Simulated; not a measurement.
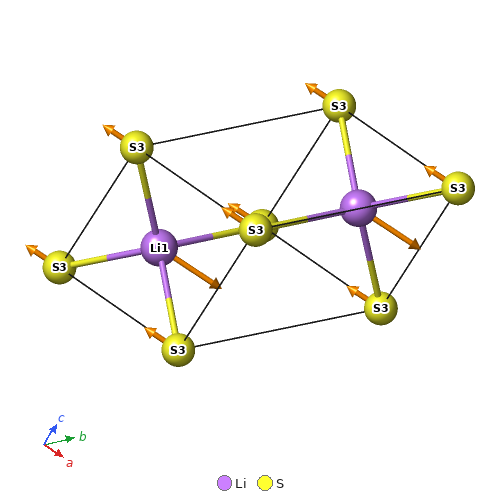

Two computed energy maps of cells of Li₂S. The picture above is the structure of the first map; orange arrows give the pattern of the mode.

Map 1

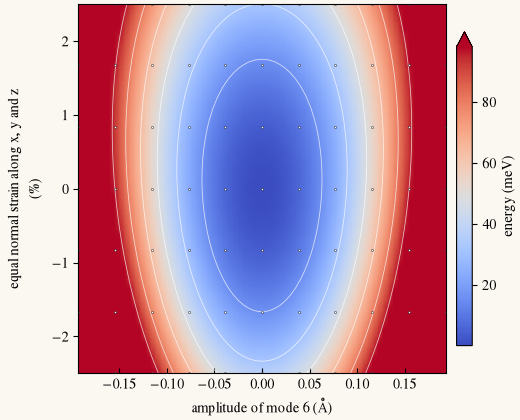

Li₂S (Fm-3m, No. 225; 3 atoms in the cell). The energy is mapped over a normal mode and a strain (zone-centre modes of the 3-atom cell of this scan) (x, y and z along the cube axes). First axis: amplitude of mode 6 (332 cm⁻¹), largest displacement in the unstrained cell. Second axis: equal normal strain along x, y and z. Nothing is relaxed (the pattern is fixed in fractional coordinates). The grid has 11 × 7 points; 42 points were computed and 35 follow by symmetry. Points are written as (first, second). Energies are in meV per cell, from the lowest grid point. This map comes from an electronic-structure code, DFT r2SCAN, scalar-relativistic, plane waves, PAW. Settings: cutoff 520 eV, k-mesh 8×8×8, gaussian smearing 0.05 eV, no spin polarisation.

The picture shows a smooth colour map with a few white contour lines, dots at the grid points, one colour for all values above the top of the scale. Between grid points the surface is interpolated.

Map 2

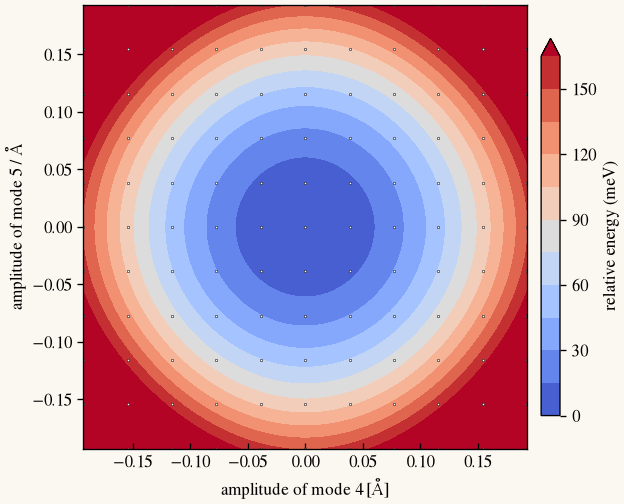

Li₂S (Fm-3m, No. 225; 3 atoms in the cell). 
- The energy is mapped over two normal modes frozen in (zone-centre modes of the 3-atom cell of this scan).
- The first coordinate is: amplitude of mode 4 (332 cm⁻¹), largest displacement; the second: amplitude of mode 5 (332 cm⁻¹), largest displacement.
- Nothing is relaxed (the cell and all other modes fixed).
- The grid has 11 × 11 points; 21 points were computed and 100 follow by symmetry.
- Points are written as (first, second).
- Energies are in meV per cell, from the lowest grid point.
- The calculation used DFT r2SCAN, scalar-relativistic, plane waves, PAW. Settings: cutoff 520 eV, k-mesh 8×8×8, gaussian smearing 0.05 eV, no spin polarisation.

The picture shows filled contours, dots at the grid points, one colour for all values above the top of the scale. Between grid points the surface is interpolated.

Question: Summarise the maps one by one.

Answer: Map 1: The lowest grid point is at (0.000 Å, 0.00 %). No other kind of well shows on this grid. The highest grid point, (−0.193 Å, −2.50 %), lies 221 meV above the lowest. The gap on the k-mesh is 3.9 eV at the lowest point and runs from 3.7 to 3.9 eV over the map.
Map 2: The lowest grid point is at (0.000 Å, 0.000 Å). No other kind of well shows on this grid. The highest grid point, (−0.193 Å, −0.193 Å), lies 338 meV above the lowest. The gap on the k-mesh is 3.9 eV at the lowest point and runs from 3.7 to 3.9 eV over the map.

Question: Maps 1, 2 start from a relaxed reference structure. Do they show a way to lower its energy?

Answer: No. In each of them the reference is the lowest point, within the accuracy of the grid, so it is stable against the distortions scanned (other distortions weren't tried).

Run times: of two timed runs behind this (inputs of 3 atoms), the shorter took 4.9 min of wall time and the longer 5.2 min, on one thread of Arm Neoverse V1. Launch command: `dft run input.yaml --threads 1 --pin off --max-ram 2048MiB --backend cpu --events-out ev --progress --plain --runs-dir out`. The hosts were shared, so the times are rough. The program was a development build.
